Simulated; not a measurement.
# CaCl2: what the fields show

Input file:

```
crystal:
  lattice:
    - [0.0, 3.3499451925, 3.3499451925]
    - [3.3499451925, 0.0, 3.3499451925]
    - [3.3499451925, 3.3499451925, 0.0]
  atoms:
    - { symbol: Ca, position: [0.006865784, -0.006865784, -0.0343289198] }
    - { symbol: Cl, position: [0.2461189437, 0.2538810563, 0.2694052814] }
    - { symbol: Cl, position: [0.7461189437, 0.7538810563, 0.7694052814] }
basis:
  ecutwfc: 500
kpoints:
  mp_grid: { grid: [6, 6, 6] }
hamiltonian:
  xc: r2scan
scf:
  occupations: { method: gaussian, width: 0.05 }
output:
  forces: true
  stress: true
  eigenvalues: true
  write_density: true
  write_potential: true
  elf: true
  volumetric_format: npy
```

Launched as:

```sh
dft run input.yaml --threads 1 --pin off --max-ram 2048MiB --backend cpu --events-out ev --progress --plain --runs-dir out
```

Below, planes, directions and counts refer to the conventional cell (a = 6.70 Å, b = 6.70 Å, c = 4.74 Å, α = 90.00°, β = 135.00°, γ = 90.00°).

Space group Cm; a cell that goes back to a database of computed crystals (as listed there, or changed since), not necessarily the ambient phase; not relaxed (largest force 0.7 eV/Å).

The calculation used DFT r2SCAN, scalar-relativistic, plane waves, PAW.

In a PAW calculation such maps are meaningful between the atoms, not at the nuclei.

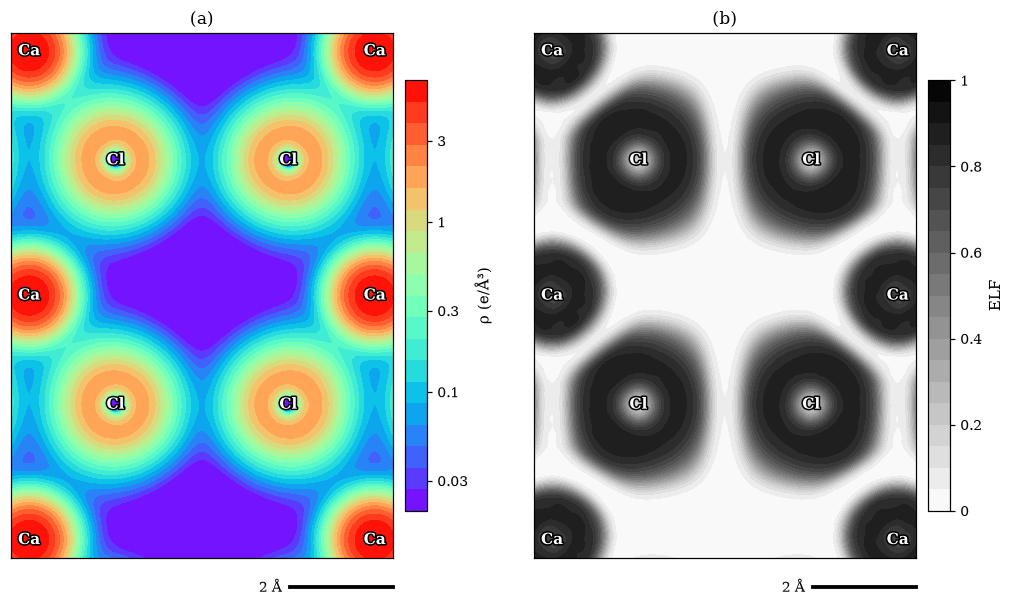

Figure 1. (a) valence charge density (pseudo); (b) ELF on the (101̄) plane of the conventional cell.

### Read the bonding off the picture.

- The section cuts through Ca and Cl sites.
- Ca–Cl (2.70 Å): ρ at the midpoint is about 0.23 e/Å³; the ELF peaks at about 0.90 in the valence shell of Cl, 0.8 Å from its nucleus, and is about 0.25 at the midpoint; a closed-shell, largely ionic contact.
- Ca–Cl (3.11 Å): ρ is about 0.1 e/Å³ halfway, with its minimum of 0.08 e/Å³ about 1.4 Å from Ca; the ELF peaks at about 0.90 in the valence shell of Cl, 0.9 Å from its nucleus, and drops to about 0 between the two atoms (a closed-shell, largely ionic contact).
- Between the atoms the lowest density in this plane is 0.004 e/Å³.
- The features right at Ca lie inside the PAW spheres, where the map follows smoothed inner orbitals and isn't to be read closely.

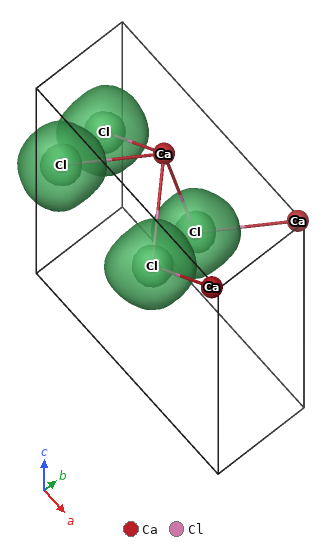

Figure 2. Isosurface of the ELF at 0.8 (green), seen slightly off an axis. Only the valence region is drawn (cores and ρ < 0.01 e/Å³ removed). Sticks mark near contacts.

### What do the ELF domains correspond to?

At this value the surface marks out four regions wrapped around Cl (the valence shell of each), counted in one cell of 6 atoms. Regions shared between cells count once.


 Ca–Cl (2.87 Å): the ELF peaks at about 0.90 in the valence shell of Cl, 0.9 Å from its nucleus, and is about 0.20 at the midpoint: a closed-shell, largely ionic contact.

### Metal or insulator at this level of theory?

It is gapped, with a Kohn–Sham gap of 5.4 eV at the computed k-points, an upper bound to the gap of this method.

Cost: the r2SCAN single point behind this (3 atoms in its input) took 20 s of wall time on one thread of Arm Neoverse V2, with a peak memory of 0.56 GiB. The host was shared with other jobs. The program was a development build.
